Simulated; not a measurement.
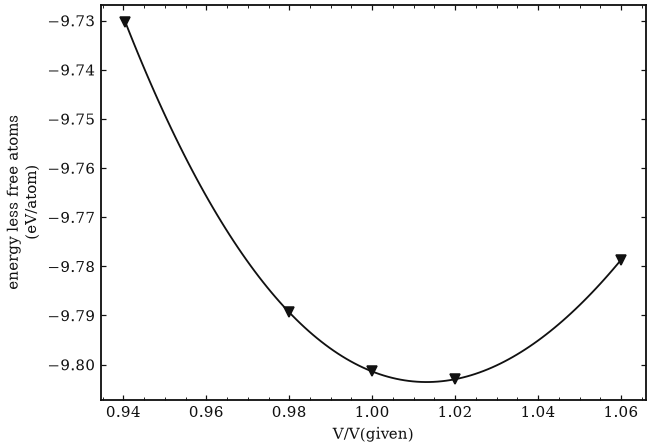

The plot gives the computed energy less free atoms against V/V(given) for TaRu, space group P4/mmm (No. 123).

The given structure:
```
Ta Ru
1.0
     3.05300    0.00000    0.00000
     0.00000    3.05300    0.00000
     0.00000    0.00000    3.38900
Ta Ru
1 1
Direct
  0.50000 0.50000 0.50000
  0.00000 0.00000 0.00000
```

How it was computed, with an electronic-structure code: periodic Kohn-Sham DFT of a crystal at fixed atoms, scaled to the stated factor times the given cell; pressure positive in compression, energy less spherical unpolarised free atoms. Level: PBE.

```tsv
setting	value
method	all-electron LAPW
relativity	scalar
k mesh	13×13×12
occupations	Fermi–Dirac
smearing width	0.08 eV
basis error target	0.25 (meV/atom)
nucleus	Gaussian
```

V(given) is 15.79 Å³/atom.

From this curve and the settings, what does the calculation give for the pressure at the same points?

The pressure falls from 21.8 GPa at V/V(given) 0.941 to −10.3 GPa at 1.060, and changes sign near 1.013.

```
V/V(given)  pressure (GPa)
     0.941            21.8
     0.980             8.9
     1.000             3.4
     1.020            -1.7
     1.060           -10.3
```

Caveats: no spin-orbit coupling on heavy atoms; the atomic fractions, and in a volume scan the shape, are frozen while scaling, which makes layered, chain and framework solids too stiff.

Timing: 5 timed runs behind this (inputs of 2 atoms) took 1.8 to 2.1 min of wall time each (median 1.8 min), on one thread (processor not recorded). The program was a development build.
